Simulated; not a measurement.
**MoS$_{2}$: one change and its effect**

System: MoS$_{2}$ (R-3m, 3 atoms in the cell).
Method of run 1: DFT revPBE, scalar-relativistic, plane waves, PAW, spin-polarised.

The structure derives from an entry of the Crystallography Open Database. Text and figures count atoms from 1; the logs count them from 0 in places.

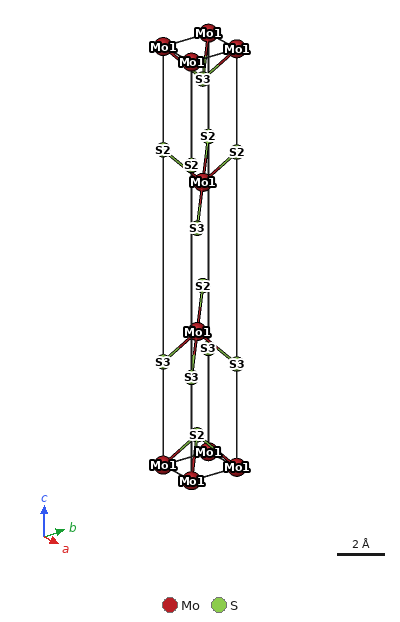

The starting structure (ball-and-stick view of the cell 3 times as large as that of the calculation, set on its symmetry axes, seen slightly off an axis; atoms are numbered from 1 in the order of the input). An atom can appear more than once, as a periodic image. Near neighbours in the periodic cell (some may lie outside the picture): Mo has 6 S at 2.42 Å; S has 3 Mo at 2.42 Å.

Input file, run 1:
```yaml
crystal:
  lattice:
    - [1.5852929721, 0.9152693242, 6.1165977473]
    - [-1.5852929721, 0.9152693242, 6.1165977473]
    - [0.0, -1.8305386484, 6.1165977473]
  atoms:
    - { symbol: Mo, position: [0.0, 0.0, 0.0], spin: 0.05 }
    - { symbol: S, position: [0.753262158, 0.753262158, 0.753262158] }
    - { symbol: S, position: [0.246737842, 0.246737842, 0.246737842] }
basis:
  ecutwfc: 420
  ecutrho_ratio: 4
kpoints:
  mp_grid: { grid: [8, 8, 8] }
hamiltonian:
  xc: revpbe
scf:
  occupations: { method: gaussian, width: 0.05 }
output:
  forces: true
  stress: true
  eigenvalues: true
  populations: true
magnetization:
  spin_polarized: true
relax:
  f_tol: 0.02
  max_steps: 40
  cell: { stress_tol: 0.2, fix: [volume] }
checkpoint:
  read: start.run
  write: ck
  compress: false
  write_wavefunctions: false
  write_every: 100000
```

Command:
```bash
dft run input.yaml --threads 4 --pin off --max-ram 8192MiB --backend cpu --events-out ev --progress --plain --runs-dir out
```

Hardware: 4 threads of Arm Neoverse V2, 24 GiB of memory available, shared host.

Output, shortened to warnings, some set-up lines, iterations and results (run 1):
```
Warning: checkpoint.read: hamiltonian.xc differs: saved pbe, current revpbe; the SCF iterates under this deck's functional from the saved state
WARN: the starting moments were not kept: the SCF closed with an absolute magnetisation of 2.4e-8 μB, where they sum to 0.05 μB in size (1 site). That is at most 0.1 of that sum. Measured as dr2_m measures the in/out step, that magnetisation stands 1.1e-16 eV from none, at or under the dr2_threshold of 1.0e-7 eV: it is no larger than a step whose dr2_m would equal this threshold. The system may …
Basis set: ecut = 420 eV, 1023 PW (Γ), FFT grids on a1−a3, a2−a3, a3, exchange–correlation on 48×48×90 points (8 copies of the dense FFT grid, shifted against one another)
Symmetry: 12 space group operations
k-points: 65 of 512
Initial density: read from a saved state, or passed on in memory by an earlier SCF of this step, an earlier step, the calling program or the single point that the run made first
[...]
SCF iter   1: F=—  HF=-6771.795639 eV  |F-HF|=—  |Δ(HF+E_count)|=         —  Δρ=8.22e-4 (↑8.22e-4 ↓8.22e-4)  dr2=1.20e-3  dr2_m=1.83e-15  M=0.000 μB ∫|m|=0.000 μB  β_m=0.30  …
SCF iter   2: F=—  HF=-6771.795606 eV  |F-HF|=—  |Δ(HF+E_count)|=   3.29e-5  Δρ=5.85e-4 (↑5.85e-4 ↓5.85e-4)  dr2=4.79e-4  dr2_m=1.85e-15  M=0.000 μB ∫|m|=0.000 μB  β_m=0.55  …
SCF iter   3: F=—  HF=-6771.795693 eV  |F-HF|=—  |Δ(HF+E_count)|=   8.65e-5  Δρ=2.21e-4 (↑2.21e-4 ↓2.21e-4)  dr2=1.60e-4  dr2_m=9.77e-16  M=0.000 μB ∫|m|=0.000 μB  β_m=0.66  …
SCF iter   4: F=—  HF=-6771.795737 eV  |F-HF|=—  |Δ(HF+E_count)|=   4.40e-5  Δρ=6.99e-5 (↑6.99e-5 ↓6.99e-5)  dr2=4.43e-5  dr2_m=5.64e-16  M=0.000 μB ∫|m|=0.000 μB  β_m=0.83  …
SCF iter   5: F=—  HF=-6771.795749 eV  |F-HF|=—  |Δ(HF+E_count)|=   1.26e-5  Δρ=1.99e-5 (↑1.99e-5 ↓1.99e-5)  dr2=2.96e-6  dr2_m=5.12e-15  M=0.000 μB ∫|m|=0.000 μB  β_m=0.91  …
[... 12 lines ...]
SCF iter   3: F=—  HF=-6771.795789 eV  |F-HF|=—  |Δ(HF+E_count)|=   1.39e-9  Δρ=6.34e-7 (↑6.34e-7 ↓6.34e-7)  dr2=1.77e-9  dr2_m=6.34e-17  M=0.000 μB ∫|m|=0.000 μB  β_m=0.73  …
SCF iter   4: F=—  HF=-6771.795789 eV  |F-HF|=—  |Δ(HF+E_count)|=   1.02e-9  Δρ=3.74e-7 (↑3.74e-7 ↓3.74e-7)  dr2=1.38e-9  dr2_m=2.29e-18  M=-0.000 μB ∫|m|=0.000 μB  β_m=0.70  …
SCF iter   5: F=-6771.795789 eV  HF=-6771.795789 eV  |F-HF|=4.00e-11  |Δ(HF+E_count)|=  1.20e-10  Δρ=1.70e-7 (↑1.70e-7 ↓1.70e-7)  dr2=1.61e-10  dr2_m=2.91e-16  M=-0.000 μB …
SCF 3 converged in 5 iterations: F = -6771.795789 eV  dr2 = 1.61e-10
relax step   3: F+E_penalty+E_count = -6771.79578908 eV  Δ(F+E_penalty+E_count) = -1.259e-8 eV  max|allowed force component| = 9.495e-3 eV/Å  Δτ_max = 0.0000 Å  P = +3.728 …
basis re-selected at this cell: Δ(F+E_penalty+E_count) = -1.259e-8 eV, ΔP = -0.000 GPa vs the last step (what re-selecting the basis moved, of the pressure what is left beyond the Pulay correction that the steps carried, after the strain that the cell walked since its last selection, with what the …
SCF converged after 5 iterations
Magnetization: -0.0000 μB (13.0000 up, 13.0000 down)
Absolute magnetization: 0.0000 μB (∫|ρ↑−ρ↓|, with the PAW one-centre terms)
Spin contamination: 0.0000 ħ² per cell (⟨S²⟩ above its minimum at these occupations)
Per-site moments (μB) at R_I (Å): [(-1.1324956739230098e-8, 1.0005051744769853), (-2.870664507249916e-10, 1.0005051744769853), (-2.870664548480731e-10, 1.0005051744769853)]
Free energy (F): -6771.795789 eV
Harris-Foulkes:  -6771.795789 eV  (|F-HF|=4.00e-11)
Internal energy: -6771.794057 eV  (E = F + TS)
E sigma→0 (E₀):  -6771.794923 eV
Entropy (-TS):   -0.001732 eV (-0.577 meV/atom)
Fermi energy:    11.235863 eV
--- Per-component energies (eV) ---
  E_band       = -150.918276
  E_kinetic    = 655.019021
  E_local      = -1890.017327  (includes V_loc(G=0)·N_el)
  E_nonlocal   = 198.145643
  E_hartree    = 721.191413
  E_xc         = -378.342686
  E_vxc        = -404.165016  (∫ρ·V_xc dr)
  E_paw        = -4410.964682  (= ΣΔE_a)
  E_vpaw       = -152.283790  (= ΣTr[D̂ρ^β])
  E_aug_tail   = 0.000048  (compensation charges beyond the density's cutoff)
  E_ewald      = -1666.704871
  E_core_change = -0.120617  (= ΣΔE_core)
  E_smearing   = -0.001732  (= −TS)
  E_closure    = 0.000000  (closes the sum)
  Σ components = -6771.795789   (vs F -6771.795789, Δ=0.00e0)
--- Forces (eV/Å), atoms counted from 1 ---
  atom   1  Mo     0.00000000     0.00000000    -0.00000000
  atom   2  S     -0.00000000     0.00000000    -0.00949499
  atom   3  S      0.00000000    -0.00000000     0.00949499
  max |Σ_I F_I| component: 1.73e-18 eV/Å
--- Stress (GPa, compression-positive) ---
        3.741765       0.000000       0.000000
        0.000000       3.741765       0.000000
        0.000000       0.000000       3.700852
  P = ⅓ Tr σ = 3.7281 GPa (37.281 kbar)
--- Relaxed structure (2 steps of the walk, 2 accepted, 1 SCFs on fresh bases) ---
  F+E_penalty+E_count = -6771.79578908 eV   max|allowed force component| = 9.495e-3 eV/Å   (the final SCF, on the basis selected at the relaxed cell)
[...]
```

Run 2 used a changed input.

The two runs side by side:

```csv
quantity,run 1,run 2
outcome,converged,converged
free energy per atom (eV),−2257.2653,−2258.0532
"energy per atom, smearing taken to zero (eV)",−2257.2650,−2258.0529
gap on the mesh (eV),0.00,0.00
net moment of the cell (μB),0.00,0.00
absolute moment of the cell (μB),0.00,0.00
pressure (GPa),3.73,−3.56
largest force (eV/Å),0.009,0.002
irreducible k-points,65,65
wall time (shared host),5 s,5.3 s
```

Which change of the input explains these differences?

The change (lines with − go, lines with + come):
```diff
+  dispersion: d4
```

The total energies belong to different models, so their difference says nothing on which is more stable or more accurate. The pressure goes from 3.73 to −3.56 GPa. The dispersion correction adds attraction between all atoms, which pulls the cell inwards and lowers the pressure.

Output, shortened to warnings, some set-up lines, iterations and results (run 2):
```
Warning: checkpoint.read: hamiltonian.xc differs: saved pbe, current revpbe; the SCF iterates under this deck's functional from the saved state
WARN: the starting moments were not kept: the SCF closed with an absolute magnetisation of 2.4e-8 μB, where they sum to 0.05 μB in size (1 site). That is at most 0.1 of that sum. Measured as dr2_m measures the in/out step, that magnetisation stands 1.1e-16 eV from none, at or under the dr2_threshold of 1.0e-7 eV: it is no larger than a step whose dr2_m would equal this threshold. The system may …
Basis set: ecut = 420 eV, 1023 PW (Γ), FFT grids on a1−a3, a2−a3, a3, exchange–correlation on 48×48×90 points (8 copies of the dense FFT grid, shifted against one another)
Symmetry: 12 space group operations
k-points: 65 of 512
Initial density: read from a saved state, or passed on in memory by an earlier SCF of this step, an earlier step, the calling program or the single point that the run made first
[...]
SCF iter   1: F=—  HF=-6774.159205 eV  |F-HF|=—  |Δ(HF+E_count)|=         —  Δρ=8.22e-4 (↑8.22e-4 ↓8.22e-4)  dr2=1.20e-3  dr2_m=1.83e-15  M=0.000 μB ∫|m|=0.000 μB  β_m=0.30  …
SCF iter   2: F=—  HF=-6774.159172 eV  |F-HF|=—  |Δ(HF+E_count)|=   3.29e-5  Δρ=5.85e-4 (↑5.85e-4 ↓5.85e-4)  dr2=4.79e-4  dr2_m=1.85e-15  M=0.000 μB ∫|m|=0.000 μB  β_m=0.55  …
SCF iter   3: F=—  HF=-6774.159258 eV  |F-HF|=—  |Δ(HF+E_count)|=   8.65e-5  Δρ=2.21e-4 (↑2.21e-4 ↓2.21e-4)  dr2=1.60e-4  dr2_m=9.77e-16  M=0.000 μB ∫|m|=0.000 μB  β_m=0.66  …
SCF iter   4: F=—  HF=-6774.159302 eV  |F-HF|=—  |Δ(HF+E_count)|=   4.40e-5  Δρ=6.99e-5 (↑6.99e-5 ↓6.99e-5)  dr2=4.43e-5  dr2_m=5.64e-16  M=0.000 μB ∫|m|=0.000 μB  β_m=0.83  …
SCF iter   5: F=—  HF=-6774.159315 eV  |F-HF|=—  |Δ(HF+E_count)|=   1.26e-5  Δρ=1.99e-5 (↑1.99e-5 ↓1.99e-5)  dr2=2.96e-6  dr2_m=5.12e-15  M=0.000 μB ∫|m|=0.000 μB  β_m=0.91  …
[... 13 lines ...]
SCF iter   3: F=—  HF=-6774.159636 eV  |F-HF|=—  |Δ(HF+E_count)|=   1.48e-6  Δρ=3.11e-6 (↑3.11e-6 ↓3.11e-6)  dr2=1.09e-8  dr2_m=1.05e-13  M=-0.000 μB ∫|m|=0.000 μB  β_m=0.72  …
SCF iter   4: F=—  HF=-6774.159636 eV  |F-HF|=—  |Δ(HF+E_count)|=   2.11e-7  Δρ=8.97e-7 (↑8.96e-7 ↓8.97e-7)  dr2=2.55e-9  dr2_m=2.00e-15  M=-0.000 μB ∫|m|=0.000 μB  β_m=0.85  …
SCF iter   5: F=-6774.159636 eV  HF=-6774.159636 eV  |F-HF|=4.66e-10  |Δ(HF+E_count)|=   1.59e-8  Δρ=2.60e-7 (↑2.60e-7 ↓2.60e-7)  dr2=2.70e-10  dr2_m=4.08e-16  M=0.000 μB …
SCF 3 converged in 5 iterations: F = -6774.159636 eV  dr2 = 2.70e-10
relax step   3: F+E_penalty+E_count = -6774.15963618 eV  Δ(F+E_penalty+E_count) = +2.917e-7 eV  max|allowed force component| = 1.954e-3 eV/Å  Δτ_max = 0.0000 Å  P = -3.558 …
basis re-selected at this cell: Δ(F+E_penalty+E_count) = +2.917e-7 eV, ΔP = -0.001 GPa vs the last step (what re-selecting the basis moved, of the pressure what is left beyond the Pulay correction that the steps carried, after the strain that the cell walked since its last selection, with what the …
SCF converged after 5 iterations
Magnetization: 0.0000 μB (13.0000 up, 13.0000 down)
Absolute magnetization: 0.0000 μB (∫|ρ↑−ρ↓|, with the PAW one-centre terms)
Spin contamination: 0.0000 ħ² per cell (⟨S²⟩ above its minimum at these occupations)
Per-site moments (μB) at R_I (Å): [(1.5898576897078356e-9, 1.0001110186675433), (-4.911210329398355e-10, 1.0001110186675446), (-4.911210087421558e-10, 1.0001110186675433)]
Free energy (F): -6774.159636 eV
Harris-Foulkes:  -6774.159636 eV  (|F-HF|=4.66e-10)
Internal energy: -6774.157986 eV  (E = F + TS)
E sigma→0 (E₀):  -6774.158811 eV
Entropy (-TS):   -0.001650 eV (-0.550 meV/atom)
Fermi energy:    11.242085 eV
--- Per-component energies (eV) ---
  E_band       = -150.924681
  E_kinetic    = 654.994724
  E_local      = -1878.857968  (includes V_loc(G=0)·N_el)
  E_nonlocal   = 198.148971
  E_hartree    = 715.610714
  E_xc         = -378.329751
  E_vxc        = -404.147056  (∫ρ·V_xc dr)
  E_paw        = -4410.967018  (= ΣΔE_a)
  E_vpaw       = -152.285095  (= ΣTr[D̂ρ^β])
  E_aug_tail   = 0.000050  (compensation charges beyond the density's cutoff)
  E_ewald      = -1672.272618
  E_disp       = -2.364473  (pairwise vdW)
  E_core_change = -0.120617  (= ΣΔE_core)
  E_smearing   = -0.001650  (= −TS)
  E_closure    = 0.000000  (closes the sum)
  Σ components = -6774.159636   (vs F -6774.159636, Δ=0.00e0)
--- Forces (eV/Å), atoms counted from 1 ---
  atom   1  Mo     0.00000000    -0.00000000     0.00000000
  atom   2  S      0.00000000    -0.00000000     0.00195421
  atom   3  S      0.00000000     0.00000000    -0.00195421
  max |Σ_I F_I| component: 2.31e-18 eV/Å
--- Stress (GPa, compression-positive) ---
       -3.606716       0.000000      -0.000000
       -0.000000      -3.606716       0.000000
       -0.000000       0.000000      -3.459931
  P = ⅓ Tr σ = -3.5578 GPa (-35.578 kbar)
--- Relaxed structure (2 steps of the walk, 2 accepted, 1 SCFs on fresh bases) ---
[...]
```

For both runs: Warnings: starting moments were lost or changed.
